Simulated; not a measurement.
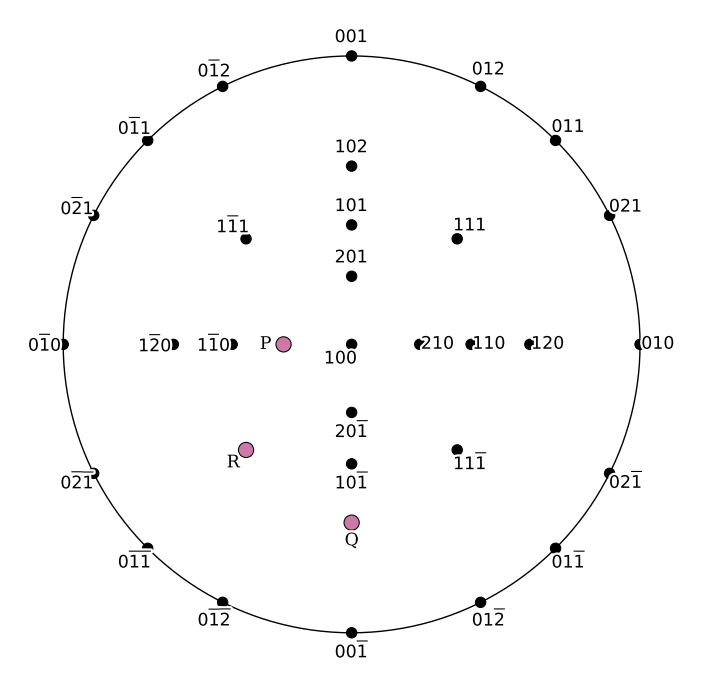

For CoN, the geometry relaxed with the program, DFT PBE+D3(BJ), scalar-relativistic, plane waves, PAW: stereographic projection of plane normals (upper hemisphere) centred on (1 0 0). Geometry calculated from the standardised cell; symmetry tolerance 0.002 Å.

a = 4.223 Å, b = 4.223 Å, c = 4.223 Å, α = 90.00°, β = 90.00°, γ = 90.00°.

**Index the poles marked P, Q, R.**

P is (2 −1 0), 26.6° from the centre; Q is (1 0 −2), 63.4° from the centre; R is (1 −1 −1), 54.7° from the centre.

**What is the angle between the normals of (2 0 −1) and (1 1 1), and what are their d_hkl = 1/|g|?**

75.0°; d = 1.889 Å and 2.438 Å.

Run time: the PBE+D3(BJ) cell relaxation behind this (2 atoms in its input) took 50 s of wall time on one thread of Arm Neoverse V1. The host was shared, and the program was a development build.
